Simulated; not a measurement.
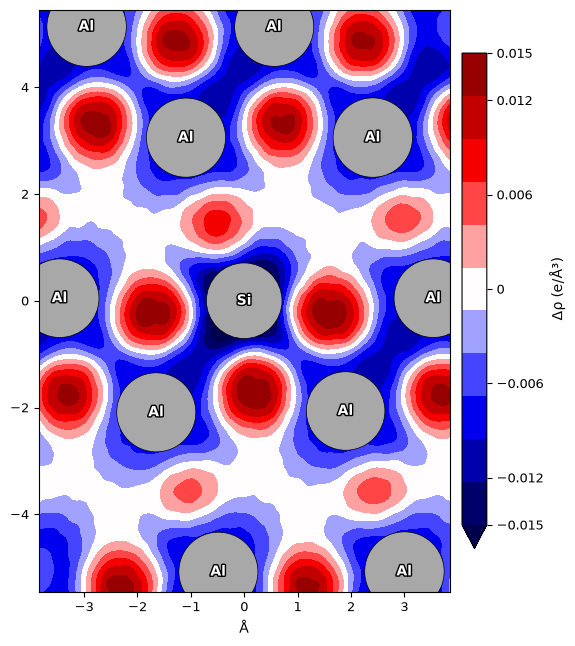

Al15SiO24 (cell charge +1, with a compensating background) (cell with a defect). Difference of the valence pseudo-densities of two functionals at the same geometry, on the (11̄0) plane of the calculation cell: r2SCAN less PBE.

Both computed with an electronic-structure code (plane waves, PAW), on the same k-point mesh. Grey discs cover the atomic cores.

```xyz
40
Lattice="-4.7605 -2.7485 4.3319 4.7605 -2.7485 4.3319 0.0000 5.4970 4.3319" Properties=species:S:1:pos:R:3 pbc="T T T"
Si    0.0000    0.0000    4.5312
Al   -0.0050   -2.7349    8.9086
Al   -2.3660    1.3717    8.9086
Al    2.3710    1.3632    8.9086
Al    0.0000    0.0000    1.8699
Al   -0.0156   -2.7479    6.2561
Al   -2.3720    1.3874    6.2561
Al    2.3875    1.3605    6.2561
Al    0.0000    0.0000    8.4231
Al    0.0089    2.7705    4.0852
Al    2.3949   -1.3930    4.0852
Al   -2.4038   -1.3776    4.0852
Al    0.0000    0.0000   11.0685
Al   -0.0086    2.7530    6.7616
Al    2.3884   -1.3691    6.7616
Al   -2.3799   -1.3839    6.7616
O    -0.9179    1.3819    7.5835
O     3.8390    1.3735    7.5859
O     1.4115   -0.0058    3.2914
O     1.4556   -2.7373    7.5662
O    -0.7378   -1.4859    7.5835
O    -0.7007    1.2253    3.2914
O     1.6428    2.6293    7.5662
O    -3.1089    2.6379    7.5859
O     1.6557    0.1040    7.5835
O    -3.0984    0.1081    7.5662
O    -0.7300   -4.0114    7.5859
O    -0.7108   -1.2195    3.2914
O     0.8511   -1.3095    5.3653
O    -3.8207   -1.3556    5.4238
O    -1.4641   -0.0121    9.7446
O    -1.4411    2.7635    5.4342
O     0.7085    1.3919    5.3653
O     0.7425   -1.2619    9.7446
O    -1.6727   -2.6298    5.4342
O     3.0844   -2.6310    5.4238
O    -1.5596   -0.0823    5.3653
O     3.1138   -0.1337    5.4342
O     0.7364    3.9867    5.4238
O     0.7215    1.2740    9.7446
```

**What does the difference map show?**

Against PBE, r2SCAN gives less density around Si (−0.006 e/Å³ on average at 0.9 Å from the nucleus) and less density around Al (−0.005 e/Å³ on average at 1.0 Å from the nucleus).

Run times: of two timed runs behind this (inputs of 40 atoms), the shorter took 52 s of wall time and the longer 71 s, on one thread of Intel Xeon 6975P-C (Granite Rapids). Launch command: `dft run input.yaml --threads 1 --pin off --max-ram 3072MiB --backend cpu --events-out ev --progress --plain --runs-dir out`. The hosts were shared, and the program was a development build.
